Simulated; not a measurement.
## Ga23N24 (charge −1): geometry relaxation (part 1 of 5)

Ga23N24 (defect cell, 47 atoms in the cell, total charge −1), computed with DFT PBE, scalar-relativistic, plane waves, PAW, spin-polarised.

The structure derives from an entry of the Crystallography Open Database.

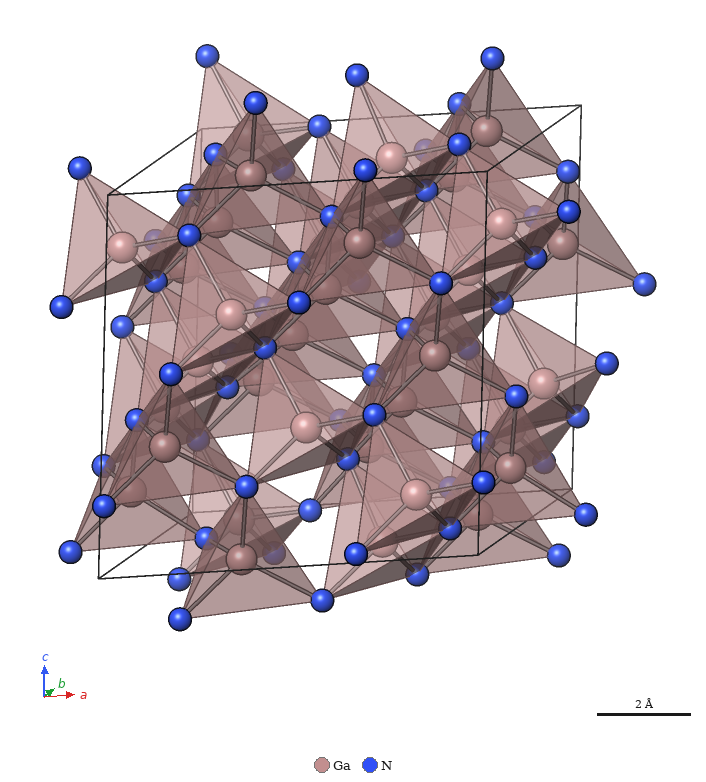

Fig. 1: The starting structure (polyhedral view of the cell of the calculation, seen slightly off an axis; polyhedra are completed across the faces of the cell).

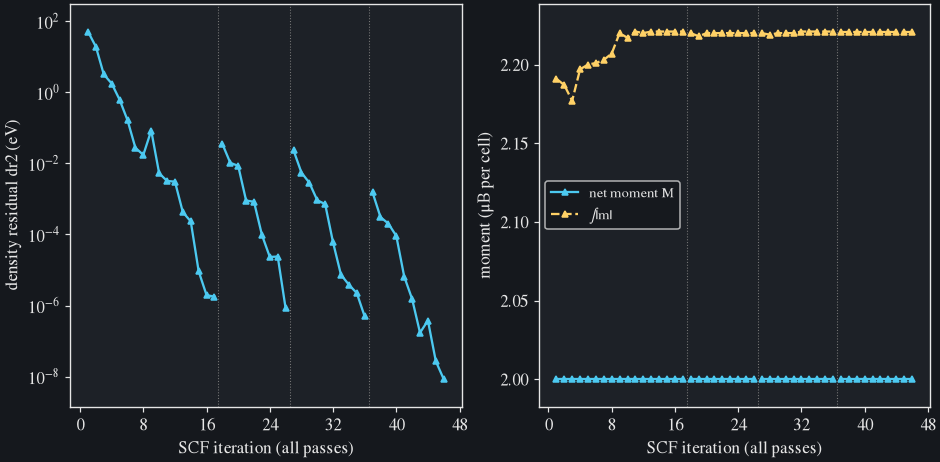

Fig. 2: Convergence of the self-consistent field: density residual dr2 and magnetic moment against the SCF iteration. The dotted lines part the SCF passes of the relaxation: geometry steps, rejected trials and re-solves on a re-selected basis. The passes take 17, 9, 10 and 10 iterations. The net moment stays at 2.0 μB per cell.

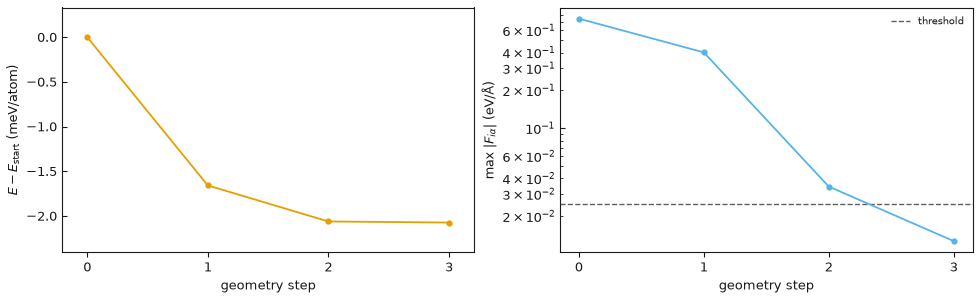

Fig. 3: Progress of the relaxation, step by step (the first geometry is step 0 here and step 1 in the log).

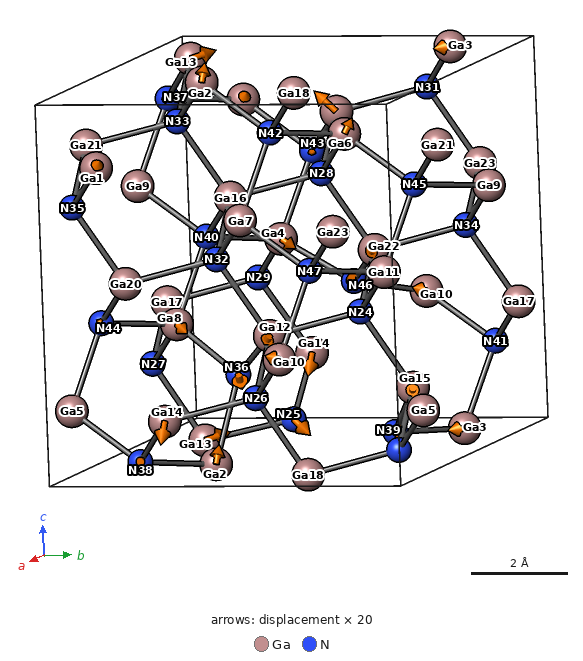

Fig. 4: The starting structure with the displacements as orange arrows, magnified 20 times (ball-and-stick view of the cell of the calculation, seen slightly off an axis). The energy falls by 2.1 meV per atom in 3 geometry steps. Largest force component: 0.74 eV/Å at the start, 0.013 eV/Å at the end. The atom that moves furthest is Ga19 (0.033 Å). By element the largest moves are Ga 0.033 Å, N 0.029 Å. The lattice vectors keep their values. Among the contacts that change: Ga19–N25 1.959 → 1.902 Å, Ga2–N36 1.940 → 1.904 Å, Ga15–N39 1.940 → 1.910 Å, Ga3–N39 1.925 → 1.904 Å. (Atoms are counted from 1 in the order of the input.)

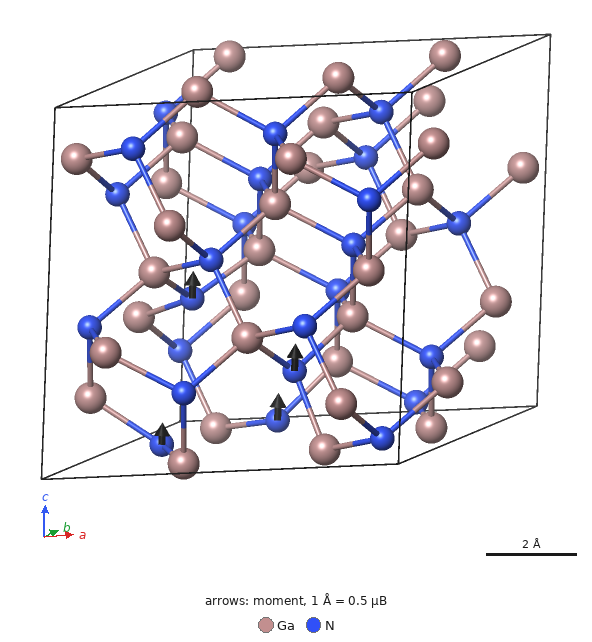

Fig. 5: Magnetic moments of the sites as black arrows (ball-and-stick view of the cell of the calculation, seen slightly off an axis); small moments hardly show. The run is collinear, so the axis drawn is arbitrary. Site moments: N36, N39, N46 (0.31 μB); N25 (0.25 μB); N37, N38, N43 (0.06 μB). They are counted near the atoms and needn't add up to the moment of the cell. Atoms are counted from 1 in the order of the input.

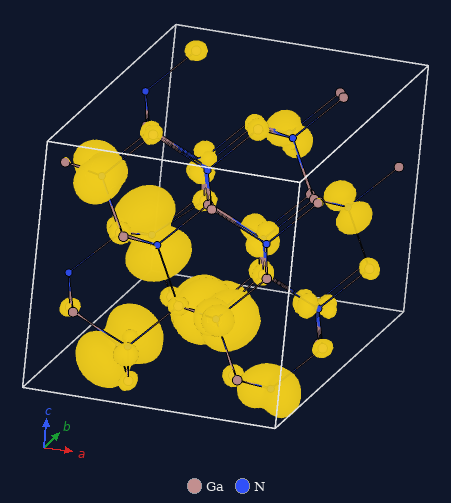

Fig. 6: Isosurface of the spin density (up minus down) at +0.008 e/Å³ (yellow), seen at an oblique angle. Sticks mark near contacts. The outline is the calculation cell. The cell of the calculation (47 atoms) carries 2.0 μB net. The plotted fields are those of the smooth pseudo-waves, so they aren't physical inside the PAW spheres.

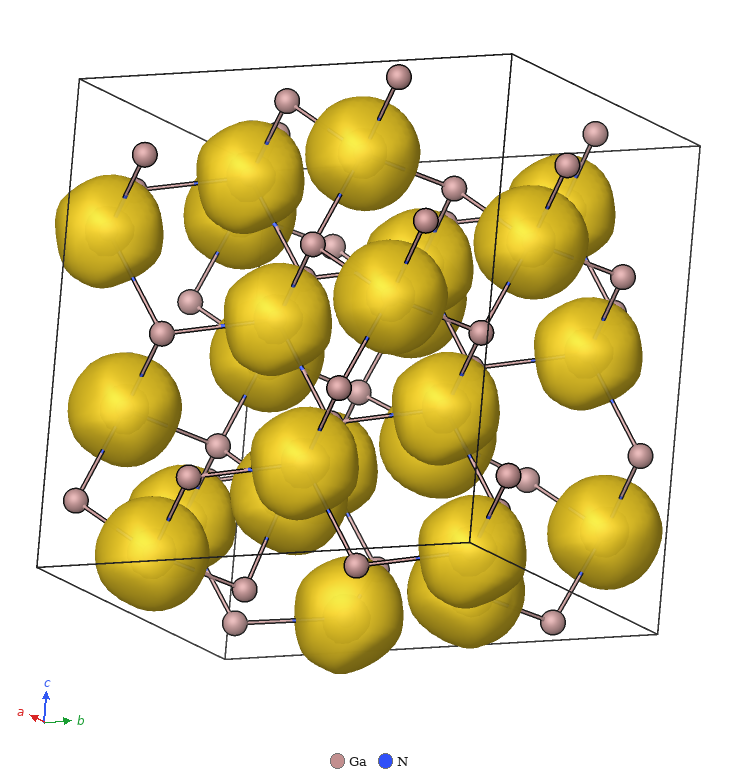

Fig. 7: Isosurface of the electron localisation function at 0.65 (yellow), seen at an oblique angle. Only the valence region is drawn (cores and ρ < 0.01 e/Å³ removed). Sticks mark near contacts. The outline is the calculation cell. Along the contacts the grid gives the following. Ga–N (1.90 Å): the ELF is about 0.50 at the midpoint. Ga–N (1.96 Å): the ELF is about 0.45 at the midpoint.

The input that produced these results follows, with the program's output.

The input
```yaml
crystal:
  lattice:
    - [3.2184289061, -5.5744823859, -5.2430304973]
    - [-6.4368578122, 0.0, -5.2430304973]
    - [3.2184289061, 5.5744823859, -5.2430304973]
  atoms:
    - { symbol: Ga, position: [0.0008626848, 0.1673585323, 0.8346405006] }
    - { symbol: Ga, position: [0.6655659642, 0.3342809268, -0.0017349861] }
    - { symbol: Ga, position: [0.1645143096, 0.8320232699, 0.0016033608] }
    - { symbol: Ga, position: [0.1678533697, 0.3310072031, 0.4993097588] }
    - { symbol: Ga, position: [0.8328841827, 0.00083049, 0.1678981896] }
    - { symbol: Ga, position: [0.5013679487, 0.6645256187, 0.8334968808] }
    - { symbol: Ga, position: [0.8343367833, 0.5005537311, 0.6667145014] }
    - { symbol: Ga, position: [0.4980473333, 0.1661448294, 0.3351041433] }
    - { symbol: Ga, position: [0.3341244356, -0.0006331655, 0.6680904534] }
    - { symbol: Ga, position: [-0.0002609398, 0.6678360839, 0.3318583699] }
    - { symbol: Ga, position: [0.6668909965, 0.833389722, 0.5007394427] }
    - { symbol: Ga, position: [0.6659531398, 0.500861931, 0.334281577] }
    - { symbol: Ga, position: [0.3361361478, 0.1649855591, 0.002026598] }
    - { symbol: Ga, position: [-0.0014317137, 0.3347838313, 0.1698771406] }
    - { symbol: Ga, position: [0.5005028838, 0.8324127001, 0.1681752672] }
    - { symbol: Ga, position: [0.5001906727, 0.3331340285, 0.6672305241] }
    - { symbol: Ga, position: [0.1666796928, -7.3108e-05, 0.3339617533] }
    - { symbol: Ga, position: [0.8334352695, 0.6666942086, 0.0004533517] }
    - { symbol: Ga, position: [0.1683235368, 0.5026448045, 0.8322194998] }
    - { symbol: Ga, position: [0.8329519981, 0.1670955814, 0.5014872181] }
    - { symbol: Ga, position: [0.667681781, -0.0006256321, 0.8344809721] }
    - { symbol: Ga, position: [0.3344244506, 0.6670045658, 0.4997295485] }
    - { symbol: Ga, position: [0.0006650927, 0.8341835462, 0.666687226] }
    - { symbol: "N", position: [0.5413282288, 0.7077651196, 0.3750860581] }
    - { symbol: "N", position: [0.1945000403, 0.3590077274, 0.0314855622], spin: 0.5 }
    - { symbol: "N", position: [0.8742080196, 0.5426185702, 0.2084838677] }
    - { symbol: "N", position: [0.3746786816, 0.0406361322, 0.209870418] }
    - { symbol: "N", position: [0.3761850391, 0.5411728767, 0.707941694] }
    - { symbol: "N", position: [0.0405960416, 0.207103871, 0.3754103473] }
    - { symbol: "N", position: [0.7088602177, 0.8745707039, 0.0423880193] }
    - { symbol: "N", position: [0.0405984122, 0.7081276961, 0.8743510478] }
    - { symbol: "N", position: [0.7081169107, 0.3750135885, 0.5426588913] }
    - { symbol: "N", position: [0.5416432217, 0.2070428059, 0.8743904238] }
    - { symbol: "N", position: [0.2085663975, 0.8753536697, 0.5418554139] }
    - { symbol: "N", position: [0.8750582602, 0.0415310444, 0.7088851795] }
    - { symbol: "N", position: [0.5620087623, 0.3628882842, 0.2146410571], spin: 0.5 }
    - { symbol: "N", position: [0.2079520051, 0.0404186589, 0.8749181994] }
    - { symbol: "N", position: [0.8739825808, 0.2076517302, 0.0417621651] }
    - { symbol: "N", position: [0.3774292598, 0.7246886956, 0.0303438594], spin: 0.5 }
    - { symbol: "N", position: [0.3746402638, 0.2069754903, 0.5427197987] }
    - { symbol: "N", position: [0.0404926406, 0.8754614297, 0.2083963602] }
    - { symbol: "N", position: [0.708992413, 0.5410836753, 0.8743264606] }
    - { symbol: "N", position: [0.0411684542, 0.3744455819, 0.7077069081] }
    - { symbol: "N", position: [0.7080295387, 0.0406170952, 0.376128657] }
    - { symbol: "N", position: [0.5423207712, 0.8744992724, 0.7079615519] }
    - { symbol: "N", position: [0.1948054547, 0.5450899977, 0.3933272759], spin: 0.5 }
    - { symbol: "N", position: [0.874137535, 0.7087926425, 0.5418234255] }
  host:
    lattice:
      - [3.2184289061, 0.0, 0.0]
      - [-1.6092144531, 2.787241193, 0.0]
      - [0.0, 0.0, 5.2430304973]
    atoms:
      - { symbol: Ga, position: [0.3333333333, 0.6666666667, -0.0008683118] }
      - { symbol: Ga, position: [0.6666666667, 0.3333333333, 0.4991316882] }
      - { symbol: "N", position: [0.3333333333, 0.6666666667, 0.3758683118] }
      - { symbol: "N", position: [0.6666666667, 0.3333333333, 0.8758683118] }
total_charge: -1
basis:
  ecutwfc: 420
  xc_grid: 2
kpoints:
  mp_grid: { grid: [2, 2, 2], shift: [0.5, 0.5, 0.5] }
hamiltonian:
  xc: pbe
scf:
  occupations: { method: gaussian, width: 0.01 }
output:
  forces: true
  stress: false
  eigenvalues: true
  populations: true
  charged_corrections:
    defect_position: [0.33362277, 0.50028944, 0.1669561]
    epsilon: [[10.4942, 0.0, 0.0], [0.0, 10.4942, 0.0], [0.0, 0.0, 11.6904]]
  write_density: true
  write_potential: true
  elf: true
  volumetric_format: npy
magnetization:
  spin_polarized: true
relax:
  adjacent_minimum: "off"
  f_tol: 0.025
  max_steps: 60
```

Launch command:
```bash
dft run input.yaml --threads 8 --pin off --max-ram 22528MiB --backend cpu --events-out ev --progress --plain --runs-dir out
```

Log
```
Engine: dft, aarch64-unknown-linux-gnu
Pseudopotentials: kind: paw
Pseudopotential: Ga, paw, valence charge 13, recommended cutoff 420 eV (normal), Ga.paw
Pseudopotential: N, paw, valence charge 5, recommended cutoff 420 eV (normal), N.paw
Functional definition: PBE
  parameter kappa = 0.804
  parameter beta = 0.06672455060314922
  exchange = pbe_x(kappa = kappa, mu = beta*pi^2/3)
  correlation = pbe_c(beta = beta)
Crystal: 47 atoms, lattice volume = 564.394 Å³
Basis set: ecut = 420 eV, 11057 PW (Γ), exchange–correlation on 120×120×120 points (8 copies of the dense FFT grid, shifted against one another)
Bands: 258, of which v1, the nominal top of the filled ones, is band 210 counted from 1 (209 counted from 0)
Symmetry: 1 space group operations
Space group: P1 (ITA 1), of the structure as read, at distance tolerance 8.3e-5 Å
Magnetic group: BNS 1.1 (UNI 1), of the structure as read, at distance tolerance 8.3e-5 Å
k-points: 4 of 8 (time reversal used)
Non-local potential: Ga, projectors of the file, l = 0: 2, l = 1: 2, l = 2: 3, l = 3: 1
Non-local potential: N, projectors of the file, l = 0: 2, l = 1: 2, l = 2: 1
PAW form: soft (Blöchl's): semilocal exchange-correlation on the pseudo side does not see the compensation charge
PAW one-centre angular grid: Ga, 590 points (default); XC on 64 Gauss nodes
PAW one-centre angular grid: N, 110 points (default); XC on 64 Gauss nodes
Initial density: superposition of atomic densities (chi_scale 0.1, normalization cell, long waves kept (reshape's long-wave potential 0.16 eV rms))
Starting moments: Σ|m| = 2 μB on 4 of 47 sites
Initial wavefunctions: pseudopotential atomic-orbital guess
Functional: x = pbe(κ = 0.804, μ = 0.2195149727645171), c = pbe(β = 0.06672455060314922)
```

The PBE relaxation behind this (47 atoms in its input) took 4.4 min of wall time on 8 threads of Arm Neoverse V2, with a peak memory of 5.2 GiB. The machine was shared with other jobs. The program was a development build.
